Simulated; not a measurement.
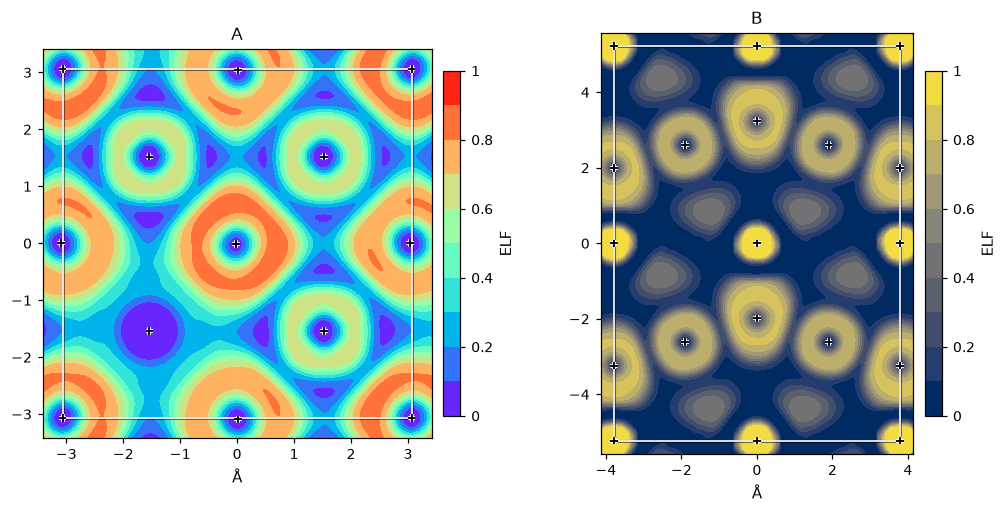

The electron localisation function of 2 systems, each on a plane through atoms (crosses mark nuclei in the plane).

These are results of an electronic-structure code, DFT PBE, scalar-relativistic, plane waves, PAW, not measurements.

System 1: LiNbO$_{3}$, the (110) plane of the calculation cell. Space group R-3c; a cell that goes back to a database of computed crystals (as listed there, or changed since), not necessarily the ambient phase.

```
Li Nb O
1.0
    -5.22300   -3.01550    4.59828
     5.22300   -3.01550    4.59828
     0.00000    6.03100    4.59828
Li Nb O
8 8 24
Cartesian
  0.0000 0.0000 3.4487
  0.0000 -3.0155 8.0470
  -2.6115 1.5078 8.0470
  2.6115 1.5078 8.0470
  0.0000 0.0000 10.3461
  0.0000 3.0155 5.7479
  2.6115 -1.5078 5.7479
  -2.6115 -1.5078 5.7479
  0.0000 0.0000 6.8974
  0.0000 3.0155 2.2991
  2.6115 -1.5078 2.2991
  -2.6115 -1.5078 2.2991
  2.6115 1.5078 4.5983
  -2.6115 1.5078 4.5983
  0.0000 -3.0155 4.5983
  0.0000 0.0000 0.0000
  -0.6248 -1.5078 5.7479
  4.5982 -1.5078 5.7479
  1.9867 3.0155 5.7479
  1.9867 0.0000 10.3461
  -0.9934 1.2949 5.7479
  -0.9934 -1.7206 10.3461
  -3.6049 -3.2283 5.7479
  1.6181 -3.2283 5.7479
  0.6248 1.5078 8.0470
  -4.5982 1.5078 8.0470
  -1.9867 -3.0155 8.0470
  -1.9867 0.0000 3.4487
  -1.6181 -0.2128 8.0470
  3.6049 -0.2128 8.0470
  0.9934 -1.7206 3.4487
  0.9934 -4.7361 8.0470
  0.9934 -1.2949 8.0470
  0.9934 1.7206 3.4487
  3.6049 3.2283 8.0470
  -1.6181 3.2283 8.0470
  1.6181 0.2128 5.7479
  -3.6049 0.2128 5.7479
  -0.9934 1.7206 10.3461
  -0.9934 4.7361 5.7479
```

System 2: Ti$_{6}$GeC$_{8}$ (cell with a defect), the (101) plane of the calculation cell. Computed without spin polarisation.

Question: Match each panel to its system.

Answer: Panel A is system 2, Ti$_{6}$GeC$_{8}$: the plane holds Ge, Ti and C. Ge–C (2.16 Å): the ELF peaks at about 0.85 in the valence shell of C, 0.7 Å from its nucleus, and is about 0.55 at the midpoint. Panel B is system 1, LiNbO$_{3}$: the plane holds Li, Nb and O. Li–O (1.99 Å): the ELF peaks at about 0.85 in the valence shell of O, 0.6 Å from its nucleus, and falls to about 0 next to Li; an ionic contact with no shared pair.

Wall times: PBE single point (40 atoms), 6.5 s on 4 threads of Arm Neoverse V1; PBE relaxation (15 atoms), 10 s on 4 threads of AMD EPYC 9R45 (Zen 5). Launch command: `dft run input.yaml --threads 4 --pin off --max-ram 10240MiB --backend cpu --events-out ev --progress --plain --runs-dir out`. The times give a sense of scale, and aren't a controlled comparison. The hosts were shared with other jobs. The program was a development build.
